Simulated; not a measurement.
## Electronic structure of TiSiRu in real space

Input file:

```
crystal:
  lattice:
    - [6.09911108, 0.0, 0.0]
    - [0.0, 3.95415092, 0.0]
    - [0.0, 0.0, 7.26835823]
  atoms:
    - { symbol: Ti, position: [0.980272, 0.75, 0.81371301] }
    - { symbol: Ti, position: [0.019728, 0.25, 0.18628699] }
    - { symbol: Ti, position: [0.480272, 0.75, 0.68628699] }
    - { symbol: Ti, position: [0.519728, 0.25, 0.31371301] }
    - { symbol: Si, position: [0.22413599, 0.75, 0.37584099] }
    - { symbol: Si, position: [0.77586401, 0.25, 0.62415901] }
    - { symbol: Si, position: [0.72413599, 0.75, 0.12415901] }
    - { symbol: Si, position: [0.27586401, 0.25, 0.87584099] }
    - { symbol: Ru, position: [0.83487302, 0.75, 0.44409099] }
    - { symbol: Ru, position: [0.16512698, 0.25, 0.55590901] }
    - { symbol: Ru, position: [0.33487302, 0.75, 0.05590901] }
    - { symbol: Ru, position: [0.66512698, 0.25, 0.94409099] }
basis:
  ecutwfc: 420
kpoints:
  mp_grid: { grid: [6, 10, 6] }
hamiltonian:
  xc: pbe
scf:
  occupations: { method: gaussian, width: 0.1 }
output:
  forces: true
  stress: true
  eigenvalues: true
  write_density: true
  write_potential: true
  elf: true
  volumetric_format: npy
relax:
  adjacent_minimum: "off"
  f_tol: 0.01
  max_steps: 80
  cell: { stress_tol: 0.05 }
```

Launched as:

```sh
dft run input.yaml --threads 1 --pin off --max-ram 2560MiB --backend cpu --events-out ev --progress --plain --runs-dir out
```

Below, planes, directions and counts refer to the conventional cell (a = 6.11 Å, b = 3.96 Å, c = 7.24 Å, α = 90.00°, β = 90.00°, γ = 90.00°).

The fields are those of the run's last geometry, not of the input's.

Space group Pnma; a structure taken from a database or generated by program, which may or may not match a known phase; computed without spin polarisation.

These are results of DFT PBE, scalar-relativistic, plane waves, PAW, not measurements.

In a PAW calculation such maps are meaningful between the atoms, not at the nuclei.

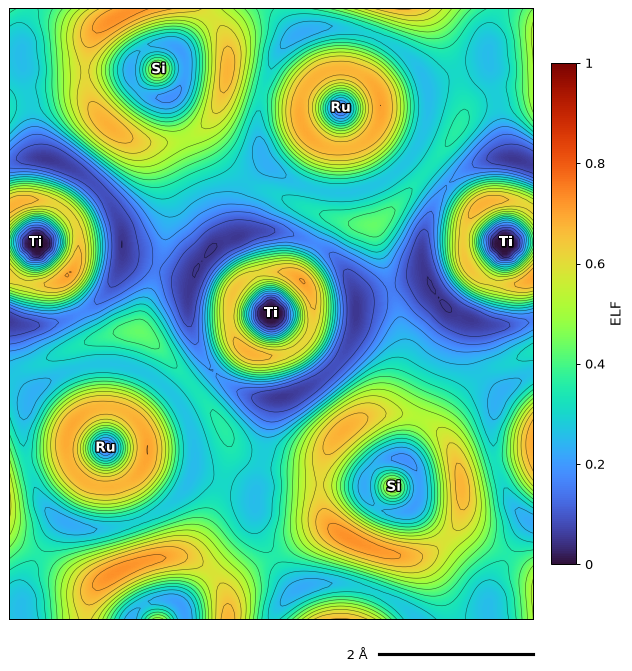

Figure 1. Electron localisation function on the (010) plane of the conventional cell.

Interpret the plot.

Answer.
- The plane passes through Ti, Si and Ru nuclei.
- Si–Ru (2.42 Å): the ELF peaks at about 0.65 in the valence shell of Si, 0.9 Å from its nucleus, and is about 0.40 at the midpoint.
- Ti–Ru (2.77 Å): the ELF is about 0.35 at the midpoint.
- Ti–Si (2.76 Å): the ELF peaks at about 0.70 in the valence shell of Si, 1.0 Å from its nucleus, and is about 0.35 at the midpoint.
- Ti–Ru (2.82 Å): the ELF is about 0.35 at the midpoint.
- The features right at Ti and Ru lie inside the PAW spheres, where the map follows smoothed inner orbitals and isn't to be read closely.

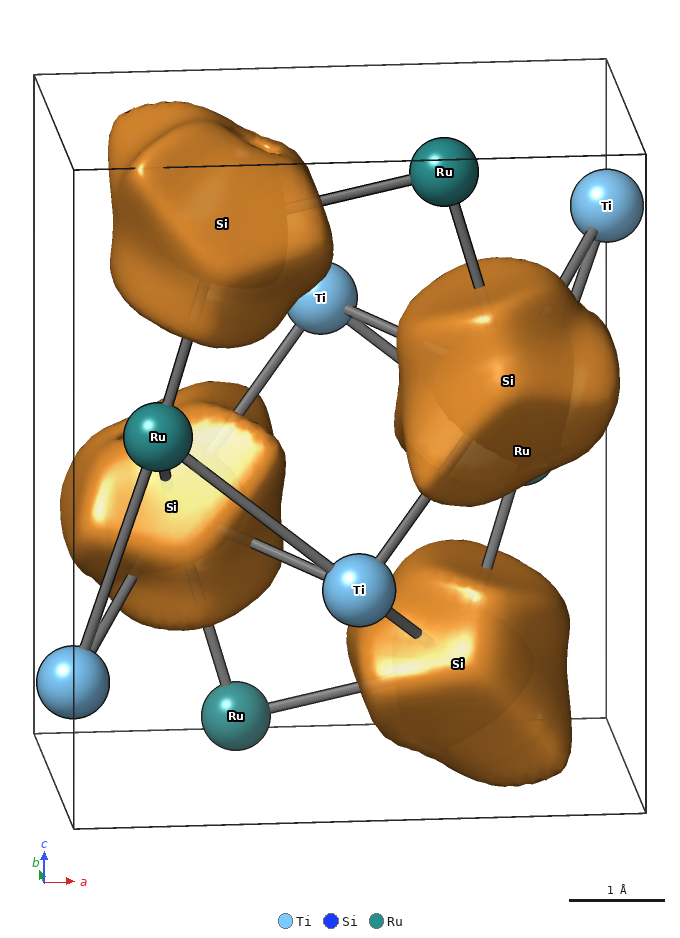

Figure 2. Isosurface of the electron localisation function at 0.55 (orange), seen at an oblique angle. Only the valence region is drawn (cores and ρ < 0.01 e/Å³ removed). Sticks mark near contacts.

Where are the electrons localised?

Answer. The surface consists of four regions wrapped around Si (the valence shell of each), counted in one cell of 12 atoms. Any copies at cell faces, edges or corners count once. Along the contacts the grid gives the following. Si–Ru (2.40 Å): the ELF peaks at about 0.65 in the valence shell of Si, 0.9 Å from its nucleus, and is about 0.40 at the midpoint. Ti–Si (2.71 Å): the ELF peaks at about 0.65 in the valence shell of Si, 0.9 Å from its nucleus, and is about 0.35 at the midpoint.

Does the calculation make it a metal, or give it a gap?

Answer. It is metallic or semimetallic at this level of theory: no gap opens.

The PBE cell relaxation behind this (12 atoms in its input) took 8.5 min (wall time) on one thread of Arm Neoverse V2, with a peak memory of 1.1 GiB. The host was shared, so the time is rough. The program was a development build.
